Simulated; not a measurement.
System: CdS, space group Fm-3m (No. 225).

Structure:
```
Cd S
1.0
     0.00000    2.74750    2.74750
     2.74750    0.00000    2.74750
     2.74750    2.74750    0.00000
Cd S
1 1
Direct
  0.00000 0.00000 0.00000
  0.50000 0.50000 0.50000
```

How it was computed, with an electronic-structure code: optical phonons of an insulator on the approach to the zone centre along x, y and z with the field of polar modes, imaginary frequencies are negative; plane waves with PAW datasets. Level: PBE, no spin polarisation.

```tsv
setting	value
wave cutoff	420 eV
k mesh	12×12×12
occupations	fixed
pressure	0 GPa
```

What does the calculation give for the polar optical modes, transverse and longitudinal, approaching the zone centre along x?

The transverse (TO, twofold) lines lie at 118.7 and the longitudinal (LO) ones at 246.4 cm⁻¹, the same along x, y and z by the cubic symmetry.

```
at  frequency (cm⁻¹)  degeneracy  dipole strength ((D/Å)²/amu)
 x             118.7           2                          16.6
 x             246.4           1                           8.3
```

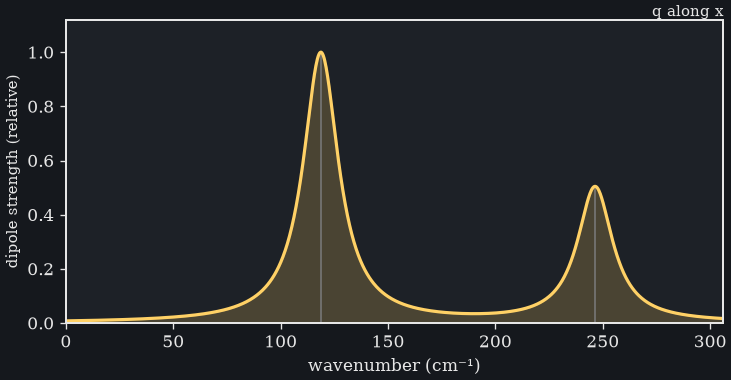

Lines are broadened by Lorentzians of 20 cm⁻¹ full width; the spectrum is scaled to its strongest line.

Keep in mind: a crossing between the sampled k points may be missed; response not fully shown to be converged on the k mesh.

Timing: a run of the PBE phonon calculation behind this took 4 min (wall time) on one thread of Intel Xeon at 2.5 GHz (Skylake/Cascade Lake), with a peak memory of 0.88 GiB. Launch command: `dft run input.yaml --threads 1 --pin off --max-ram 2560MiB --backend cpu --events-out ev --progress --plain --runs-dir out`. The host was shared, so the time is rough. The program was a development build.
